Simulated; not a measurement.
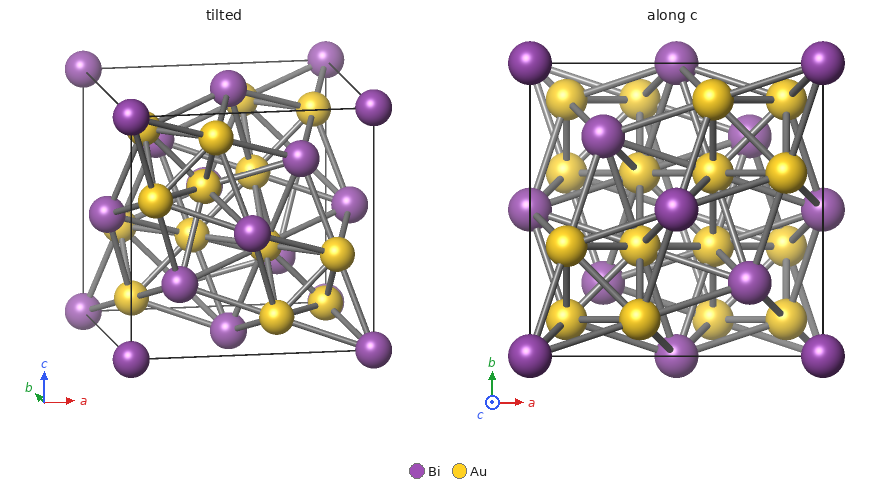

Drawn in the ball-and-stick manner and seen slightly off an axis and along the c axis. One conventional unit cell is framed, with atoms on its boundary repeated. Cell: a = 8.08 Å, b = 8.08 Å, c = 8.08 Å, α = 90.00°, β = 90.00°, γ = 90.00°.

The initial geometry was a structure as deposited in the Crystallography Open Database. Earlier steps of the study may have refined or changed the cell and positions. A calculation with the program used it as input.

Question: State composition, symmetry and coordination.

Answer: Its composition is BiAu2. The space group is Fd-3m (No. 227); the lattice is face-centred cubic. The arrangement is known as cubic Laves phase (C15, MgCu₂ type). One cell contains 8 Bi, 16 Au, 24 atoms in all. Around each Bi lie twelve Au at about 3.4 Å. Each Au has six Bi and six Au (about 3.4 Å to Bi, 2.9 Å to Au). The bonds build a three-dimensional framework.

The calculation used DFT PBE, scalar-relativistic, plane waves, PAW, with an energy cutoff of 420 eV, k-points about 0.17 Å⁻¹ apart, Gaussian smearing of 0.1 eV, no spin polarisation.

Question: How large a gap does the method give, if there is one?

Answer: No gap: in this calculation bands cross the Fermi level.

Question: State the Bader charges by element.

Answer: Bi +0.58 e; Au -0.29 e.

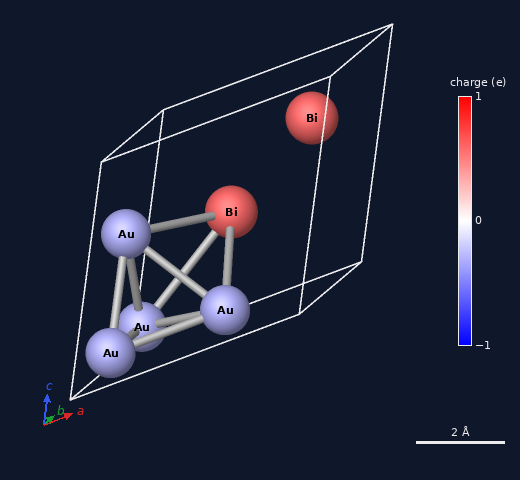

The atoms coloured by those charges. The run's cell of 6 atoms is drawn, so axes and origin can differ from the first picture.

Question: Does the calculation find this structure at rest?

Answer: Yes. All forces vanish to within 0.01 eV/Å. The pressure is 0.0 GPa, close to zero.

Timing: a run of the PBE single point behind this (6 atoms in its input) needed 84 s on one thread of Arm Neoverse V2. Command: `dft run input.yaml --threads 1 --pin off --max-ram 2560MiB --backend cpu --events-out ev --progress --plain --runs-dir out`. The host was shared, and the program was a development build.
